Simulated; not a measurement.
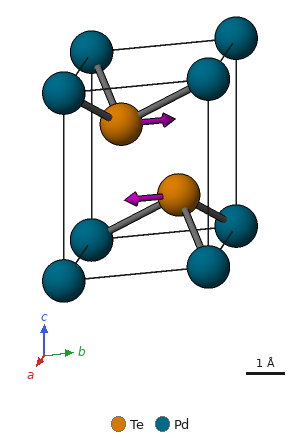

One vibrational mode of a crystal of Te2Pd at the zone centre. Displacements are drawn as purple arrows; their common scale and sign are arbitrary. Style: ball-and-stick. Shown: the cell of the calculation, slightly off an axis.

These are results of DFT PBE, scalar-relativistic, plane waves, PAW, not measurements. Settings: plane-wave cutoff 420 eV; k-point mesh 12 × 12 × 10; occupations fermi dirac; smearing width 0.15 eV; no spin polarisation.

The frequencies depend somewhat on the k-mesh and the smearing.

> Give the symmetry, activity and frequency of this mode.

This is the E_g mode (doubly degenerate; one member of the set is drawn) at 72 cm⁻¹, the lowest optical level, Raman-active by symmetry. The Pd atoms stay at rest; atoms of one kind move against one another, with no net shift of their sublattice.

Limits of the set-up: without a dispersion correction the spacing of layers or molecules that only dispersion holds together is unreliable.

Timing: the PBE phonon run behind this took 23 min of wall time on one thread of AMD EPYC 7R43 (Zen 3), with a peak memory of 1.8 GiB. The host was shared, so the time is rough. The program was a development build.
